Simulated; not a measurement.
## Geometry relaxation, with input and output: InP

InP (4 atoms in the cell), computed with DFT r2SCAN, scalar-relativistic, plane waves, PAW, no spin polarisation.

The structure derives from a Materials Project entry. Figures and captions count atoms from 1; the log counts them from 0 in places.

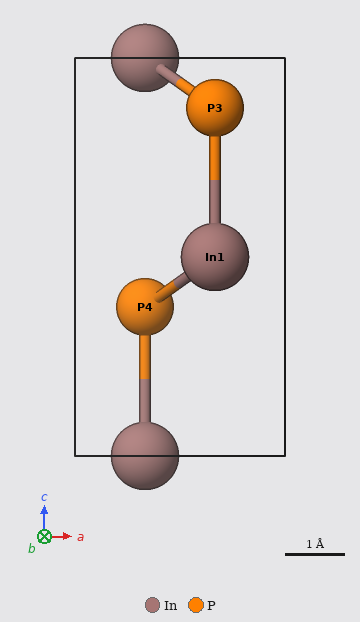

*The structure as given in the input (ball-and-stick view of the cell of the calculation, along the b axis; atoms are numbered from 1 in the order of the input). An atom can appear more than once, as a periodic image.*

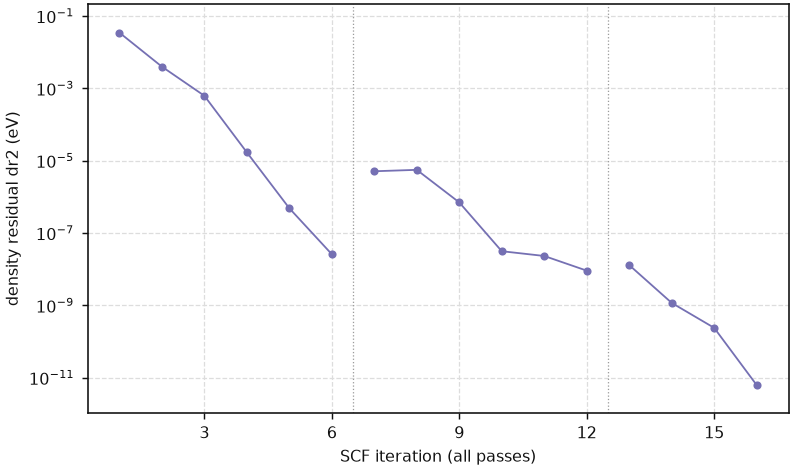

*Convergence of the self-consistent field: density residual dr2 against the SCF iteration. The dotted lines part the SCF passes of the relaxation: geometry steps, rejected trials and re-solves on a re-selected basis.*

The passes take 6, 6 and 4 iterations.

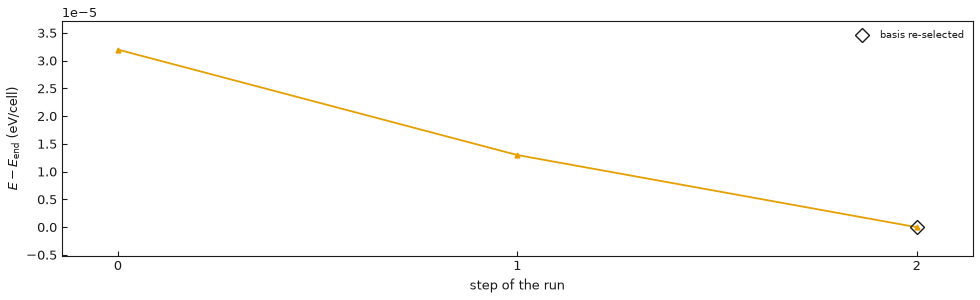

*Progress of the relaxation, step by step (the first geometry is step 0 here and step 1 in the log).*

The atoms keep their places relative to the cell (all moves are under 0.005 Å). The energy falls by next to nothing (0.0 meV per cell of the calculation) in 1 geometry step. Largest force component: 0.0032 eV/Å at the start, 0.00042 eV/Å at the end. Pressure: 0.09 GPa at the start and −0.03 GPa at the end. A last SCF at the same geometry on a re-selected plane-wave basis shifts the energy by next to nothing (0.0 meV per cell of the calculation).

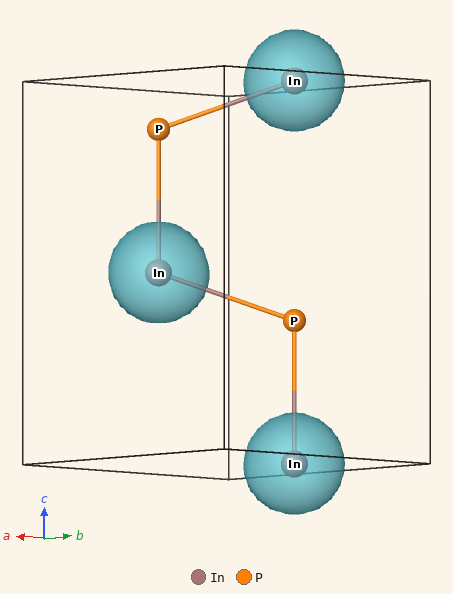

*Isosurface of the valence charge density (pseudo) at 0.8 e/Å³ (cyan), seen at an oblique angle. Sticks mark near contacts. The outline is the cell set on symmetry axes.*

At this value the density breaks into separate islands; it holds about 50 % of the electrons treated as valence (semicore included). It is pinched off along the In–P (2.56 Å) contacts. On the grid the lowest density along these lines, outside the cores, is 0.44 e/Å³ (In–P, 2.56 Å). The fields are those of the smooth PAW valence density.

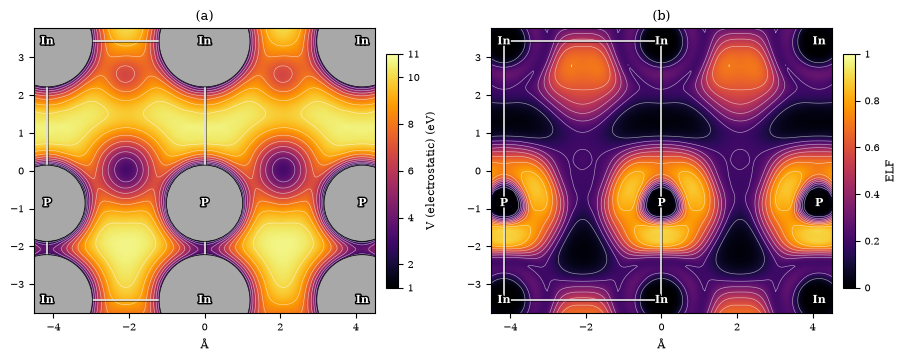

*(a) electrostatic potential (local pseudopotential plus Hartree) felt by an electron; (b) electron localisation function on the (100) plane of the conventional cell. Grey discs, where drawn, cover atomic cores.*

Atoms in the plane: In and P. In–P (2.56 Å): the ELF is about 0.55 at the midpoint. Outside the cores the potential energy rises away from the atoms and is highest about 2.4 Å from the nearest atoms; outside the discs it spans about 9 eV, and its zero is arbitrary.

These pictures come from the run below.

**The input**
```yaml
crystal:
  lattice:
    - [4.1681106533, 0.0, 0.0]
    - [-2.0840553266, 3.6096897115, 0.0]
    - [0.0, 0.0, 6.83999007]
  atoms:
    - { symbol: In, position: [0.66666667, 0.33333333, 0.50019625] }
    - { symbol: In, position: [0.33333333, 0.66666667, 0.00019625] }
    - { symbol: P, position: [0.66666667, 0.33333333, 0.87480475] }
    - { symbol: P, position: [0.33333333, 0.66666667, 0.37480475] }
basis:
  ecutwfc: 500
kpoints:
  mp_grid: { grid: [6, 6, 4] }
hamiltonian:
  xc: r2scan
scf:
  occupations: { method: gaussian, width: 0.02 }
output:
  forces: true
  stress: true
  eigenvalues: true
  write_density: true
  write_potential: true
  elf: true
  volumetric_format: npy
relax:
  adjacent_minimum: "off"
  f_tol: 0.005
  max_steps: 80
  cell: { stress_tol: 0.05 }
```

Launched with:
```bash
dft run input.yaml --threads 2 --pin off --max-ram 5120MiB --backend cpu --events-out ev --progress --plain --runs-dir out
```

**Output**
```
Engine: dft, x86_64-unknown-linux-gnu
Pseudopotentials: kind: paw
Pseudopotential: In, paw, valence charge 13, recommended cutoff 500 eV (meta_gga), In.paw
Pseudopotential: P, paw, valence charge 5, recommended cutoff 500 eV (meta_gga), P.paw
Functional definition: r2SCAN
  parameter k0 = 0.174
  parameter k1 = 0.065
  parameter a1 = 4.9479
  exchange = r2scan_x(k0 = k0, k1 = k1, a1 = a1)
  correlation = r2scan_c
Crystal: 4 atoms, lattice volume = 102.912 Å³
Basis set: ecut = 500 eV, 2623 PW (Γ), exchange–correlation on 128×128×200 points (64 copies of the dense FFT grid, shifted against one another)
Bands: 22, of which v1, the nominal top of the filled ones, is band 18 counted from 1 (17 counted from 0)
Symmetry: 12 space group operations
Space group: P63mc (ITA 186), of the structure as read, at distance tolerance 4.7e-5 Å
k-points: 21 of 144 (time reversal used)
Non-local potential: In, projectors of the file, l = 0: 2, l = 1: 2, l = 2: 2, l = 3: 2
Non-local potential: P, projectors of the file, l = 0: 2, l = 1: 2, l = 2: 2
PAW form: soft (Blöchl's): semilocal exchange-correlation on the pseudo side does not see the compensation charge
PAW frozen core: In, regenerated for the run's functional (the file was generated under x = pbe(κ = 0.804, μ = 0.2195149727645171), c = pbe(β = 0.06672455060314922))
PAW frozen core: P, regenerated for the run's functional (the file was generated under x = pbe(κ = 0.804, μ = 0.2195149727645171), c = pbe(β = 0.06672455060314922))
PAW one-centre angular grid: In, 590 points (default); XC on 289 of its mesh's 2783 points in the sphere
PAW one-centre angular grid: P, 302 points (default); XC on 160 Gauss nodes
Initial density: superposition of atomic densities (neutral atoms: chi_scale 0, normalization atom), corrected by the library's trained network
Initial wavefunctions: pseudopotential atomic-orbital guess
Functional: x = r2scan, c = r2scan; τ floored in thin density (d = 2e-4 eV/Å³)
SCF iter   1: F=—  HF=-12743.435294 eV  |F-HF|=—  |Δ(HF+E_count)|=         —  Δρ=6.76e-3  dr2=3.47e-2  dr2_τ=2.10e-2  ethr=1.77e-3  ⟨swp⟩=7.3  Hψ=2609  notcnv=0
preconditioner: auto → Resta (q_TF=auto, 2.290 Å⁻¹)  ε∞=3.5  [insulator: Δε(μ)=1.049 eV  Ē_g=13.991 eV  σ=0.020 eV  W_gap=1.00  n_scr=22 (ndim 8)  ℏωp=22.0 eV  f_vac=0.035  D(μ)=0.00/eV (n_scr^D=0)  ε∞_Penn≈3.5]
SCF iter   2: F=—  HF=-12743.448524 eV  |F-HF|=—  |Δ(HF+E_count)|=   1.32e-2  Δρ=2.53e-3  dr2=3.98e-3  dr2_τ=1.97e-4  ethr=9.65e-5  ⟨swp⟩=3.1  Hψ=1182  notcnv=0
SCF iter   3: F=—  HF=-12743.448812 eV  |F-HF|=—  |Δ(HF+E_count)|=   2.89e-4  Δρ=8.91e-4  dr2=6.23e-4  dr2_τ=1.41e-5  ethr=1.11e-5  ⟨swp⟩=2.8  Hψ=873  notcnv=0
SCF iter   4: F=—  HF=-12743.448962 eV  |F-HF|=—  |Δ(HF+E_count)|=   1.50e-4  Δρ=1.04e-4  dr2=1.70e-5  dr2_τ=5.17e-7  ethr=1.73e-6  ⟨swp⟩=2.2  Hψ=652  notcnv=0
SCF iter   5: F=—  HF=-12743.448963 eV  |F-HF|=—  |Δ(HF+E_count)|=   1.30e-6  Δρ=2.19e-5  dr2=4.84e-7  dr2_τ=1.95e-8  ethr=4.73e-8  ⟨swp⟩=2.0  Hψ=829  notcnv=0
SCF iter   6: F=-12743.448963 eV  HF=-12743.448963 eV  |F-HF|=4.76e-9  |Δ(HF+E_count)|=   1.16e-8  Δρ=4.25e-6  dr2=2.59e-8  dr2_τ=1.74e-9  ethr=2.78e-10  ⟨swp⟩=12.1  Hψ=3935  notcnv=0
SCF 1 converged in 6 iterations: F = -12743.448963 eV  dr2 = 2.59e-8
  greatest PAW one-centre occupation: 0.981 electrons in one spin orbital (limit 2), on the In atom at site 1 (counted from 0), in its partial waves of l = 2
relax step   1: F+E_penalty+E_count = -12743.44896347 eV  Δ(F+E_penalty+E_count) = +0.000e0 eV  max|allowed force component| = 3.221e-3 eV/Å  Δτ_max = 0.0000 Å  P = +0.089 GPa  Ω = 102.912 Å³  (6 SCF iters, dr2 threshold 1.00e-7 eV, accepted)
Crystal: 4 atoms, lattice volume = 103.086 Å³
Initial density: handed on by an earlier stage of this run
Initial wavefunctions: those handed on with the density
iter 1 solved again at ethr=1.30e-8 eV; its pass at ethr=3.10e-3 eV (dr2=4.70e-6 eV) is discarded
SCF iter   1: F=—  HF=-12743.448891 eV  |F-HF|=—  |Δ(HF+E_count)|=         —  Δρ=5.53e-5  dr2=5.10e-6  dr2_τ=3.23e-5  ethr=1.30e-8  ⟨swp⟩=3.1  Hψ=2915  notcnv=0
preconditioner: auto → Resta (q_TF=auto, 2.290 Å⁻¹)  ε∞=3.5  [insulator: Δε(μ)=1.098 eV  Ē_g=13.900 eV  σ=0.020 eV  W_gap=1.00  n_scr=22 (ndim 8)  ℏωp=21.9 eV  f_vac=0.029  D(μ)=0.00/eV (n_scr^D=0)  ε∞_Penn≈3.5]
SCF iter   2: F=—  HF=-12743.448983 eV  |F-HF|=—  |Δ(HF+E_count)|=   9.12e-5  Δρ=5.52e-5  dr2=5.58e-6  dr2_τ=4.17e-8  ethr=1.30e-8  ⟨swp⟩=2.1  Hψ=844  notcnv=0
SCF iter   3: F=—  HF=-12743.448982 eV  |F-HF|=—  |Δ(HF+E_count)|=   1.01e-6  Δρ=2.16e-5  dr2=7.02e-7  dr2_τ=1.32e-8  ethr=1.30e-8  ⟨swp⟩=2.0  Hψ=605  notcnv=0
SCF iter   4: F=—  HF=-12743.448982 eV  |F-HF|=—  |Δ(HF+E_count)|=   8.07e-8  Δρ=5.61e-6  dr2=3.14e-8  dr2_τ=1.21e-9  ethr=1.95e-9  ⟨swp⟩=2.0  Hψ=635  notcnv=0
SCF iter   5: F=—  HF=-12743.448982 eV  |F-HF|=—  |Δ(HF+E_count)|=   1.24e-8  Δρ=3.58e-6  dr2=2.32e-8  dr2_τ=2.43e-10  ethr=6.15e-11  ⟨swp⟩=10.4  Hψ=3426  notcnv=0
SCF iter   6: F=-12743.448982 eV  HF=-12743.448982 eV  |F-HF|=3.57e-9  |Δ(HF+E_count)|=   2.47e-9  Δρ=2.55e-6  dr2=9.12e-9  dr2_τ=8.66e-11  ethr=6.15e-11  ⟨swp⟩=8.2  Hψ=2653  notcnv=0
SCF 2 converged in 6 iterations: F = -12743.448982 eV  dr2 = 9.12e-9
relax step   2: F+E_penalty+E_count = -12743.44898164 eV  Δ(F+E_penalty+E_count) = -1.817e-5 eV  max|allowed force component| = 4.215e-4 eV/Å  Δτ_max = 0.0002 Å  P = -0.027 GPa  Ω = 103.086 Å³  energy of the carried Pulay correction = -1.611e-5 eV  (6 SCF iters, dr2 threshold 2.21e-8 eV, accepted)
Initial wavefunctions: pseudopotential atomic-orbital guess (no wavefunctions were taken with the density)
iter 1 solved again at ethr=1.85e-7 eV; its pass at ethr=3.10e-3 eV (dr2=6.66e-5 eV) is discarded
SCF iter   1: F=—  HF=-12743.448994 eV  |F-HF|=—  |Δ(HF+E_count)|=         —  Δρ=3.17e-6  dr2=1.30e-8  dr2_τ=6.95e-10  ethr=1.85e-7  ⟨swp⟩=4.0  Hψ=4038  notcnv=0
eigensolver tolerance schedule: the retry pair's looser diagonalisation over-reported the residual by 5143.38 of it (diagonalisation noise at 0.44 of the residual, at the tolerance the schedule requests for it); recorded, not acted on — ethr = c·dr2/N_el stays at c = 1.0e-1
preconditioner: auto → Resta (q_TF=auto, 2.290 Å⁻¹)  ε∞=3.5  [insulator: Δε(μ)=1.096 eV  Ē_g=13.900 eV  σ=0.020 eV  W_gap=1.00  n_scr=22 (ndim 8)  ℏωp=21.9 eV  f_vac=0.029  D(μ)=0.00/eV (n_scr^D=0)  ε∞_Penn≈3.5]
SCF iter   2: F=—  HF=-12743.448995 eV  |F-HF|=—  |Δ(HF+E_count)|=   9.95e-7  Δρ=1.17e-6  dr2=1.17e-9  dr2_τ=3.30e-10  ethr=3.60e-11  ⟨swp⟩=3.6  Hψ=1045  notcnv=0
SCF iter   3: F=—  HF=-12743.448995 eV  |F-HF|=—  |Δ(HF+E_count)|=  2.76e-10  Δρ=5.27e-7  dr2=2.39e-10  dr2_τ=1.63e-11  ethr=3.24e-12  ⟨swp⟩=2.7  Hψ=795  notcnv=0
SCF iter   4: F=-12743.448995 eV  HF=-12743.448995 eV  |F-HF|=7.28e-12  |Δ(HF+E_count)|=  4.37e-11  Δρ=7.17e-8  dr2=6.27e-12  dr2_τ=8.27e-13  ethr=1.00e-12  ⟨swp⟩=6.6  Hψ=2844  notcnv=0
SCF 3 converged in 4 iterations: F = -12743.448995 eV  dr2 = 6.27e-12
  greatest PAW one-centre occupation: 0.981 electrons in one spin orbital (limit 2), on the In atom at site 0 (counted from 0), in its partial waves of l = 2
relax step   3: F+E_penalty+E_count = -12743.44899490 eV  Δ(F+E_penalty+E_count) = -1.326e-5 eV  max|allowed force component| = 4.221e-4 eV/Å  Δτ_max = 0.0000 Å  P = -0.027 GPa  Ω = 103.086 Å³  stress off target by 2.98e-2 GPa  SCF on the basis re-selected at this cell (its energy is not comparable with the rows above)  (4 SCF iters)
basis re-selected at this cell: Δ(F+E_penalty+E_count) = -1.326e-5 eV, ΔP = +0.000 GPa vs the last step (what re-selecting the basis moved, of the pressure what is left beyond the Pulay correction that the steps carried, after the strain that the cell walked since its last selection, with what the two solves' SCF thresholds leave and, on support functions, any second-order correction that the steps lacked; it is no measure of the basis error at this ecutwfc). This SCF's stress stands 2.98e-2 GPa from its target on what of the cell is left free (relax.cell.stress_tol is 5.00e-2 GPa) and its largest allowed force component is 4.22e-4 eV/Å (relax.f_tol is 5.00e-3 eV/Å): within both
SCF converged after 4 iterations
Free energy (F): -12743.448995 eV
Harris-Foulkes:  -12743.448995 eV  (|F-HF|=7.28e-12)
Internal energy: -12743.448995 eV  (E = F + TS)
E sigma→0 (E₀):  -12743.448995 eV
Fermi energy:    7.115181 eV
--- Per-component energies (eV) ---
  E_band       = -132.090458
  E_kinetic    = 625.435457
  E_local      = -2832.957500  (includes V_loc(G=0)·N_el)
  E_nonlocal   = 803.076504
  E_hartree    = 1119.364250
  E_xc         = -517.497346
  E_vxc        = -341.753206  (∫ρ·V_xc dr)
  E_paw        = -9522.888011  (= ΣΔE_a)
  E_vpaw       = -645.022700  (= ΣTr[D̂ρ^β])
  E_aug_tail   = 0.000017  (compensation charges beyond the density's cutoff)
  E_vtau       = 20.402397  (kinetic-family band-sum trace: ∫τ·v_τ [+ j·A + Jᵃ·Aᵃ] dr)
  E_ewald      = -2419.731773
  E_core_change = 1.749407  (= ΣΔE_core)
  E_smearing   = -0.000000  (= −TS)
  E_closure    = 0.000000  (closes the sum)
  Σ components = -12743.448995   (vs F -12743.448995, Δ=0.00e0)
--- Forces (eV/Å), atoms counted from 1 ---
  atom   1  In     0.00000000     0.00000000    -0.00042155
  atom   2  In    -0.00000000    -0.00000000    -0.00042155
  atom   3  P      0.00000000     0.00000000     0.00042264
  atom   4  P     -0.00000000    -0.00000000     0.00042264
  max |Σ_I F_I| component: 2.17e-6 eV/Å
--- Stress (GPa, compression-positive) ---
       -0.025935      -0.000000      -0.000000
        0.000000      -0.025935       0.000000
       -0.000000       0.000000      -0.029772
  P = ⅓ Tr σ = -0.0272 GPa (-0.272 kbar)
--- Band table (eV; the first three rows and the last of 21) ---
  k-point 0: bands = ["-8.2649", "-8.1433", "-8.1360", "-8.1360", "-8.1127", "-8.1127", "-8.0031", "-8.0031", "-7.9707", "-7.9707", "-5.3194", "-3.5899", "0.7612", "5.5288", "5.5288", "6.4602", "6.5671", "6.5671", "7.6630", "8.1126", "10.8452", "10.8452"]
  k-point 1: bands = ["-8.2477", "-8.1618", "-8.1333", "-8.1333", "-8.1168", "-8.1168", "-7.9977", "-7.9977", "-7.9748", "-7.9748", "-5.1397", "-3.9670", "1.4612", "4.9802", "5.6583", "5.6583", "6.3864", "6.3864", "8.2781", "8.6969", "11.0038", "11.0038"]
  k-point 2: bands = ["-8.2055", "-8.2055", "-8.1257", "-8.1257", "-8.1257", "-8.1257", "-7.9856", "-7.9856", "-7.9856", "-7.9856", "-4.6369", "-4.6369", "3.0624", "3.0624", "5.9976", "5.9976", "5.9976", "5.9976", "8.7040", "8.7040", "11.4522", "11.4522"]
  k-point 20: bands = ["-8.2887", "-8.2887", "-8.0798", "-8.0798", "-8.0748", "-8.0748", "-7.9914", "-7.9914", "-7.9885", "-7.9885", "-3.0664", "-3.0664", "0.8479", "0.8479", "3.2988", "3.2988", "5.0899", "5.0899", "9.4281", "9.4281", "11.5162", "11.5162"]
--- Relaxed structure (2 steps of the walk, 2 accepted, 1 SCFs on fresh bases) ---
  F+E_penalty+E_count = -12743.44899490 eV   max|allowed force component| = 4.221e-4 eV/Å   (the final SCF, on the basis selected at the relaxed cell)
  cell:  # Å, volume = 103.0856 Å³
    - [4.170409261700859, -2.888346169640896e-11, 1.427502744600778e-35]
    - [-2.0852046308254155, 3.6116803648252906, -1.9500050130795482e-35]
    - [-2.3425732688325426e-35, 2.3425732688325426e-35, 6.844002484979918]
  atoms:
    - { symbol: In, position: [0.6666666666666666, 0.3333333333333333, 0.5002296662635866] }
    - { symbol: In, position: [0.3333333333333333, 0.6666666666666666, 0.00022966626358657992] }
    - { symbol: P, position: [0.6666666666666666, 0.3333333333333333, 0.8747713337364135] }
    - { symbol: P, position: [0.3333333333333333, 0.6666666666666666, 0.37477133373641347] }
```

**Trajectory as extended XYZ (Å, eV, eV/Å), 3 frames, from step=1 to step=3**
```
4
Lattice="4.1681 0.0000 0.0000 -2.0841 3.6097 0.0000 0.0000 0.0000 6.8400" Properties=species:S:1:pos:R:3:forces:R:3 step=1 energy=-12743.44896 pressure_GPa=0.09
In    2.0841    1.2032    3.4213    0.0000   0.0000   0.0032
In    0.0000    2.4065    0.0013    0.0000   0.0000   0.0032
P     2.0841    1.2032    5.9837    0.0000   0.0000  -0.0032
P     0.0000    2.4065    2.5637    0.0000   0.0000  -0.0032
4
Lattice="4.1704 0.0000 0.0000 -2.0852 3.6117 0.0000 0.0000 0.0000 6.8440" Properties=species:S:1:pos:R:3:forces:R:3 step=2 energy=-12743.44898 pressure_GPa=-0.03
In    2.0852    1.2039    3.4236    0.0000   0.0000  -0.0004
In    0.0000    2.4078    0.0016    0.0000   0.0000  -0.0004
P     2.0852    1.2039    5.9869    0.0000   0.0000   0.0004
P     0.0000    2.4078    2.5649    0.0000   0.0000   0.0004
4
Lattice="4.1704 0.0000 0.0000 -2.0852 3.6117 0.0000 0.0000 0.0000 6.8440" Properties=species:S:1:pos:R:3:forces:R:3 step=3 energy=-12743.44900 pressure_GPa=-0.03
In    2.0852    1.2039    3.4236    0.0000   0.0000  -0.0004
In    0.0000    2.4078    0.0016    0.0000   0.0000  -0.0004
P     2.0852    1.2039    5.9869    0.0000   0.0000   0.0004
P     0.0000    2.4078    2.5649    0.0000   0.0000   0.0004
```

**Results in brief**

| quantity | value |
| --- | --- |
| outcome | converged |
| space group (tolerance 0.01 Å) | P6₃mc (186) |
| electrons treated | 36 |
| free energy | −12743.4490 eV |
| Fermi energy | 7.115 eV |
| gap on the k-point mesh | 1.10 eV |
| pressure | −0.03 GPa |
| final volume | 103.09 Å³ |
| largest force (length of the vector) at the end | under 0.001 eV/Å |
| final cell | a = 4.170 Å, b = 4.170 Å, c = 6.844 Å, α = 90.00°, β = 90.00°, γ = 120.00° |
| hardware | 2 threads of Intel Xeon @ 2.70GHz, 189 GiB of memory available, shared host |
| wall time | 30 s (CPU time 57 s) |
| peak memory | 0.59 GiB |
